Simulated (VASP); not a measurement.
**Molecular dynamics of ZrO$_{2}$ (part 3 of 7)**

Continued. System: ZrO$_{2}$ (P4₂/nmc, 12 atoms in the cell). Method: Kohn-Sham DFT of a periodic cell, PBEsol, VASP PAW PBE potentials, recommended, no spin polarisation (VASP 6.6.1); cutoff 520 eV, 2×2×2 k-mesh, fermi-dirac of 0.17 eV. The structure derives from an entry of the Crystallography Open Database. It belongs to a series of runs on one base structure; here: dynamics from the start.

Geometry of the input (Å; fractional positions):
```
-3.6120  -3.6120  0.0000
3.6120  -3.6120  0.0000
0.0000  0.0000  5.2120
Zr 0.5000  0.5000  0.0000
Zr 0.0000  0.5000  0.5000
Zr 0.0000  0.0000  0.0000
Zr 0.5000  0.0000  0.5000
O  0.2500  0.2500  0.2010
O  0.2500  0.2500  0.7010
O  0.2500  0.7500  0.2990
O  0.2500  0.7500  0.7990
O  0.7500  0.7500  0.2010
O  0.7500  0.7500  0.7010
O  0.7500  0.2500  0.2990
O  0.7500  0.2500  0.7990
```

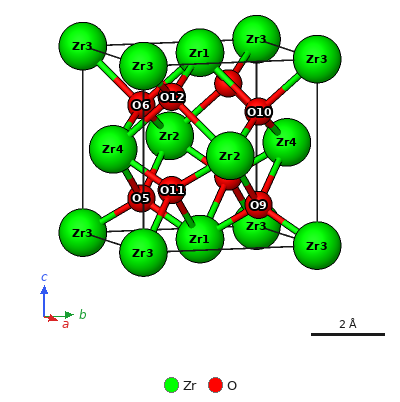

The starting structure (ball-and-stick view of the cell of the calculation, seen slightly off an axis; atoms are numbered from 1 in the order of the input). An atom can appear more than once, as a periodic image.

Parts of OUTCAR, continued:
```
 -----------------------------------------------------------------------------------
      0.00000     -3.61200      0.00000        -0.000051      0.000018      0.000074
      1.80600     -1.80600      2.60600        -0.000005      0.000038     -0.000008
      0.00000      0.00000      0.00000         0.000061     -0.000015      0.000078
     -1.80600     -1.80600      2.60600         0.000040     -0.000018     -0.000009
      0.00000     -1.80600      1.04761         0.000016      0.000020     -0.146973
      0.00000     -1.80600      3.65361        -0.000006      0.000017     -0.146941
      1.80600     -3.61200      1.55839        -0.000000     -0.000001      0.146921
      1.80600     -3.61200      4.16439        -0.000004     -0.000015      0.146960
      0.00000     -5.41800      1.04761         0.000003     -0.000004     -0.147016
      0.00000     -5.41800      3.65361         0.000019     -0.000007     -0.146941
     -1.80600     -3.61200      1.55839        -0.000011     -0.000001      0.146906
     -1.80600     -3.61200      4.16439        -0.000003      0.000003      0.147008
 -----------------------------------------------------------------------------------
    total drift:                                0.000058      0.000035      0.000061

  FREE ENERGIE OF THE ION-ELECTRON SYSTEM (eV)
  ---------------------------------------------------
  free  energy   TOTEN  =      -119.7960571044 eV

  energy  without entropy=     -119.7959972777  energy(sigma->0) =     -119.79602719

  ENERGY OF THE ELECTRON-ION-THERMOSTAT SYSTEM (eV)
  ---------------------------------------------------
% ion-electron   TOTEN  =      -119.796057  see above
  kinetic energy EKIN   =         3.056515
  kin. lattice  EKIN_LAT=         0.000000  (temperature 1970.51 K)
  nose potential ES     =         0.000000
  nose kinetic   EPS    =         0.000000
  ---------------------------------------------------
  total energy   ETOTAL =      -116.739542 eV

--------------------------------------- Ionic step        2  -------------------------------------------

 number of electron      96.0000022 magnetization

------------------------ aborting loop because EDIFF is reached ----------------------------------------

  FORCE on cell =-STRESS in cart. coord.  units (eV):
  Direction    XX          YY          ZZ          XY          YZ          ZX
  --------------------------------------------------------------------------------------
  -------------------------------------------------------------------------------------
  Total       -3.7659840     -4.7183660     -3.0370469      0.0032622     -0.1711263      0.0583924
  in kB      -44.3669086    -55.5868825    -35.7793292      0.0384313     -2.0160319      0.6879184
  external PRESSURE =     -45.2443734 kB  Pullay stress =       0.0000000 kB

 VOLUME and BASIS-vectors are now :
 -----------------------------------------------------------------------------
  energy-cutoff  :      520.00
  volume of cell :      136.00
      direct lattice vectors                 reciprocal lattice vectors
    -3.612000000 -3.612000000  0.000000000    -0.138427464 -0.138427464  0.000000000
     3.612000000 -3.612000000  0.000000000     0.138427464 -0.138427464  0.000000000
     0.000000000  0.000000000  5.212000000     0.000000000  0.000000000  0.191864927

 POSITION                                       TOTAL-FORCE (eV/Angst)
 -----------------------------------------------------------------------------------
      0.00091     -3.61499      0.00165         0.072838      0.052794      0.092204
      1.80487     -1.81041      2.60750         0.096826     -0.011308     -0.188967
      3.61019     -3.61235      5.20857         0.034765      0.115964      0.181329
     -1.80404     -1.80917      2.61119        -0.061055      0.061873     -0.222920
      0.00862     -1.80151      1.05028        -0.133285     -0.131689     -0.268581
      0.00479     -1.81295      3.63965        -0.095012     -0.085054      0.047112
      1.79598     -3.61092      1.53337         0.099419     -0.070702      0.431889
      1.81688     -3.62918      4.16179        -0.216646      0.003799     -0.008896
     -0.00744     -5.39955      1.05660         0.040139     -0.322160     -0.228563
      0.00464     -5.44107      3.65736         0.004713      0.072848     -0.121873
     -1.81487     -3.62042      1.55654         0.027955      0.248241      0.249938
     -1.80821     -3.63280      4.17125         0.126638      0.067352      0.038410
 -----------------------------------------------------------------------------------
    total drift:                               -0.002705      0.001959      0.001081

  FREE ENERGIE OF THE ION-ELECTRON SYSTEM (eV)
  ---------------------------------------------------
  free  energy   TOTEN  =      -119.7771689390 eV

  energy  without entropy=     -119.7771076248  energy(sigma->0) =     -119.77713828

  ENERGY OF THE ELECTRON-ION-THERMOSTAT SYSTEM (eV)
  ---------------------------------------------------
% ion-electron   TOTEN  =      -119.777169  see above
  kinetic energy EKIN   =         2.867401
  kin. lattice  EKIN_LAT=         0.000000  (temperature 1848.59 K)
  nose potential ES     =         0.000000
  nose kinetic   EPS    =         0.000000
  ---------------------------------------------------
  total energy   ETOTAL =      -116.909768 eV

--------------------------------------- Ionic step        3  -------------------------------------------

 number of electron      95.9999999 magnetization

------------------------ aborting loop because EDIFF is reached ----------------------------------------

  FORCE on cell =-STRESS in cart. coord.  units (eV):
  Direction    XX          YY          ZZ          XY          YZ          ZX
  --------------------------------------------------------------------------------------
  -------------------------------------------------------------------------------------
  Total       -3.2559902     -5.0616099     -3.1224359      0.0116153     -0.2900807      0.1735055
  in kB      -38.3586914    -59.6306264    -36.7852932      0.1368398     -3.4174292      2.0440615
  external PRESSURE =     -44.9248703 kB  Pullay stress =       0.0000000 kB

 VOLUME and BASIS-vectors are now :
 -----------------------------------------------------------------------------
  energy-cutoff  :      520.00
  volume of cell :      136.00
      direct lattice vectors                 reciprocal lattice vectors
    -3.612000000 -3.612000000  0.000000000    -0.138427464 -0.138427464  0.000000000
     3.612000000 -3.612000000  0.000000000     0.138427464 -0.138427464  0.000000000
     0.000000000  0.000000000  5.212000000     0.000000000  0.000000000  0.191864927

 POSITION                                       TOTAL-FORCE (eV/Angst)
 -----------------------------------------------------------------------------------
      0.00198     -3.61785      0.00221         0.144065      0.087822      0.184195
      1.80351     -1.81529      2.60801         0.209117      0.011491     -0.362995
      3.60865     -3.61340      5.20552         0.119707      0.231237      0.342765
     -1.80108     -1.81172      2.61506        -0.152740      0.092528     -0.407790
      0.01678     -1.79833      1.05294        -0.250806     -0.226823     -0.382054
      0.00952     -1.81803      3.62614        -0.158772     -0.163961      0.237600
      1.78452     -3.61010      1.51021         0.216471     -0.129075      0.690123
      1.83105     -3.64342      4.16042        -0.500658     -0.013454     -0.174817
     -0.01457     -5.38369      1.06651         0.060036     -0.577628     -0.318610
      0.00656     -5.46544      3.65983         0.072001      0.165056     -0.094006
     -1.82319     -3.62428      1.55437         0.055833      0.407577      0.346453
     -1.80597     -3.65007      4.17716         0.182719      0.113902     -0.057838
 -----------------------------------------------------------------------------------
    total drift:                               -0.003028     -0.001328      0.003026

  FREE ENERGIE OF THE ION-ELECTRON SYSTEM (eV)
  ---------------------------------------------------
  free  energy   TOTEN  =      -119.7325542966 eV

  energy  without entropy=     -119.7324910332  energy(sigma->0) =     -119.73252266

  ENERGY OF THE ELECTRON-ION-THERMOSTAT SYSTEM (eV)
  ---------------------------------------------------
% ion-electron   TOTEN  =      -119.732554  see above
  kinetic energy EKIN   =         2.615043
  kin. lattice  EKIN_LAT=         0.000000  (temperature 1685.90 K)
  nose potential ES     =         0.000000
  nose kinetic   EPS    =         0.000000
  ---------------------------------------------------
  total energy   ETOTAL =      -117.117511 eV

[... ionic steps 4 to 37 ...]

--------------------------------------- Ionic step       38  -------------------------------------------

 number of electron      95.9999986 magnetization

------------------------ aborting loop because EDIFF is reached ----------------------------------------

  FORCE on cell =-STRESS in cart. coord.  units (eV):
  Direction    XX          YY          ZZ          XY          YZ          ZX
  --------------------------------------------------------------------------------------
  -------------------------------------------------------------------------------------
  Total       -1.8094799      6.4911503      1.4492835      0.3681159      3.3143919      2.9347580
  in kB      -21.3174113     76.4719843     17.0739511      4.3367594     39.0467194     34.5742673
  external PRESSURE =      24.0761747 kB  Pullay stress =       0.0000000 kB

 VOLUME and BASIS-vectors are now :
 -----------------------------------------------------------------------------
  energy-cutoff  :      520.00
  volume of cell :      136.00
      direct lattice vectors                 reciprocal lattice vectors
    -3.612000000 -3.612000000  0.000000000    -0.138427464 -0.138427464  0.000000000
     3.612000000 -3.612000000  0.000000000     0.138427464 -0.138427464  0.000000000
     0.000000000  0.000000000  5.212000000     0.000000000  0.000000000  0.191864927

 POSITION                                       TOTAL-FORCE (eV/Angst)
 -----------------------------------------------------------------------------------
      0.02540     -3.55987      5.18744         0.991219      0.376881     -0.825327
     -1.66826     -5.42301      2.50674        -2.508596      0.022829      0.360539
      3.54948     -3.59431      5.15068         0.425720     -2.785333     -0.471739
     -1.74672     -1.92233      2.63564         1.609923      0.913798      0.228402
     -0.13617     -1.93754      1.07383        -0.700390      1.750702      0.683113
      0.07810     -1.87507      3.76890         0.855140      0.057083     -1.423107
      1.61565     -3.57181      1.61845         0.950700     -1.123740     -1.673724
      1.69048     -3.99850      3.94926        -0.268915      1.581582      3.295308
     -0.10685     -5.43359      0.76829        -1.108754      1.105442      2.155005
     -0.04138     -5.87117      3.55376        -0.216706      0.738543     -1.175302
     -2.15484     -3.56756      1.59178         0.628322     -2.259588     -0.589864
     -1.70585     -3.66872      4.19118        -0.660443     -0.379829     -0.557913
 -----------------------------------------------------------------------------------
    total drift:                               -0.002780     -0.001631      0.005394

  FREE ENERGIE OF THE ION-ELECTRON SYSTEM (eV)
  ---------------------------------------------------
  free  energy   TOTEN  =      -118.2330408830 eV

  energy  without entropy=     -118.2328734286  energy(sigma->0) =     -118.23295716

  ENERGY OF THE ELECTRON-ION-THERMOSTAT SYSTEM (eV)
  ---------------------------------------------------
% ion-electron   TOTEN  =      -118.233041  see above
  kinetic energy EKIN   =         1.915124
  kin. lattice  EKIN_LAT=         0.000000  (temperature 1234.66 K)
  nose potential ES     =         0.000000
  nose kinetic   EPS    =         0.000000
  ---------------------------------------------------
  total energy   ETOTAL =      -116.317917 eV

--------------------------------------- Ionic step       39  -------------------------------------------

 number of electron      95.9999988 magnetization

------------------------ aborting loop because EDIFF is reached ----------------------------------------

  FORCE on cell =-STRESS in cart. coord.  units (eV):
  Direction    XX          YY          ZZ          XY          YZ          ZX
  --------------------------------------------------------------------------------------
  -------------------------------------------------------------------------------------
  Total       -1.9275950      6.7155293      1.4397152      0.4016503      3.1149804      2.8913786
  in kB      -22.7089207     79.1153842     16.9612278      4.7318261     36.6974605     34.0632166
  external PRESSURE =      24.4558971 kB  Pullay stress =       0.0000000 kB

 VOLUME and BASIS-vectors are now :
 -----------------------------------------------------------------------------
  energy-cutoff  :      520.00
  volume of cell :      136.00
      direct lattice vectors                 reciprocal lattice vectors
    -3.612000000 -3.612000000  0.000000000    -0.138427464 -0.138427464  0.000000000
     3.612000000 -3.612000000  0.000000000     0.138427464 -0.138427464  0.000000000
     0.000000000  0.000000000  5.212000000     0.000000000  0.000000000  0.191864927

 POSITION                                       TOTAL-FORCE (eV/Angst)
 -----------------------------------------------------------------------------------
      0.02309     -3.55409      5.18657         1.014015      0.201751     -0.883131
     -1.66764     -5.42075      2.50196        -2.481062     -0.048158      0.407924
      3.54512     -3.59809      5.14597         0.400346     -2.645016     -0.421259
     -1.74544     -1.92690      2.63636         1.530719      0.845419      0.262148
     -0.14455     -1.94397      1.07368        -0.714282      1.786809      0.879837
      0.08877     -1.87754      3.78496         0.703274      0.136104     -1.607225
      1.63140     -3.57336      1.62438         0.852547     -1.117439     -1.854646
      1.68845     -3.99529      3.94262        -0.229704      1.427513      3.312143
     -0.10660     -5.42694      0.75599        -1.050796      0.934190      2.206419
     -0.04817     -5.87140      3.54984        -0.060081      0.725327     -1.186912
     -2.16257     -3.58283      1.58804         0.642140     -1.945572     -0.524982
     -1.70904     -3.66789      4.18877        -0.604173     -0.301734     -0.587826
 -----------------------------------------------------------------------------------
    total drift:                                0.002944     -0.000805      0.002490

  FREE ENERGIE OF THE ION-ELECTRON SYSTEM (eV)
  ---------------------------------------------------
  free  energy   TOTEN  =      -118.2229878815 eV

  energy  without entropy=     -118.2228173714  energy(sigma->0) =     -118.22290263

  ENERGY OF THE ELECTRON-ION-THERMOSTAT SYSTEM (eV)
  ---------------------------------------------------
% ion-electron   TOTEN  =      -118.222988  see above
  kinetic energy EKIN   =         1.870228
  kin. lattice  EKIN_LAT=         0.000000  (temperature 1205.72 K)
  nose potential ES     =         0.000000
  nose kinetic   EPS    =         0.000000
  ---------------------------------------------------
  total energy   ETOTAL =      -116.352760 eV

--------------------------------------- Ionic step       40  -------------------------------------------

 number of electron      95.9999996 magnetization

 Free energy of the ion-electron system (eV)
  ---------------------------------------------------
  ext. energy  EPLUGINS =         0.00000000
  ---------------------------------------------------
  free energy    TOTEN  =      -118.19593777 eV
```

Run time: the PBEsol dynamics run behind this (12 atoms in its input) needed 13 min (wall time) on one MPI rank of Intel Xeon Platinum 8488C (Sapphire Rapids). The command was `mpirun -np 1 vasp_std > vasp.out`. The host was shared with other jobs.
